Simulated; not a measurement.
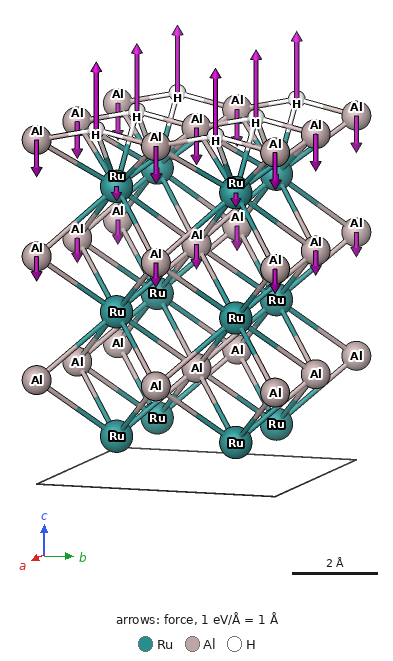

Starting geometry of a slab of composition Al3HRu3 (cut from the Pm-3m phase) with the computed forces as purple arrows. Style: ball-and-stick. Shown: the 2 × 2 repeat of the cell, outlined in the plane, without the vacuum, slightly off an axis.

Case: H put at a bridge Al-Al site. The slab is the (1 0 0) face of AlRu with H on it. 3 atoms are held fixed.

Computed with DFT PBEsol, scalar-relativistic, plane waves, PAW. (plane-wave cutoff 420 eV; k-point mesh 10 × 10 × 1; occupations gaussian; smearing width 0.1 eV; no spin polarisation; dipole correction; atoms relaxed in a fixed cell; force threshold 0.03 eV/Å; at most 70 steps)

Question: What follows when this structure is relaxed?

Answer: It isn't relaxed: the largest force vector, on the H atom, is 1.64 eV/Å. The final displacements follow the starting forces only in part (cosine between the two patterns 0.73). The largest move is that of the H atom, 1.05 Å along the normal (+c). Largest moves by element: H 1.05 Å, Al 0.18 Å, Ru 0.04 Å. The cell doesn't change. Near-neighbour distances that change, for instance: H–Ru 2.167 → 3.058 Å, Al–H 1.522 → 1.907 Å, Al–Ru 2.451 → 2.572 Å, Al–Ru 2.603 → 2.571 Å. Bond angles that change, for instance: Al–H–Al 155.7° → 102.6°, H–Al–H 155.7° → 102.6°, Ru–Al–H 60.9° → 84.7°. The energy falls by 1.351 eV per cell of the calculation in 6 geometry steps. The largest force component left free by the constraints goes from 1.6 to 0.0061 eV/Å. The run took 4.2 min on 1 thread of Intel(R) Xeon(R) Processor @ 2.70GHz, with other jobs on the host, peak memory 0.57 GiB.

Limits of the set-up: the periodic images lie only 3.0 Å apart, so the values are limited by the cell's size.
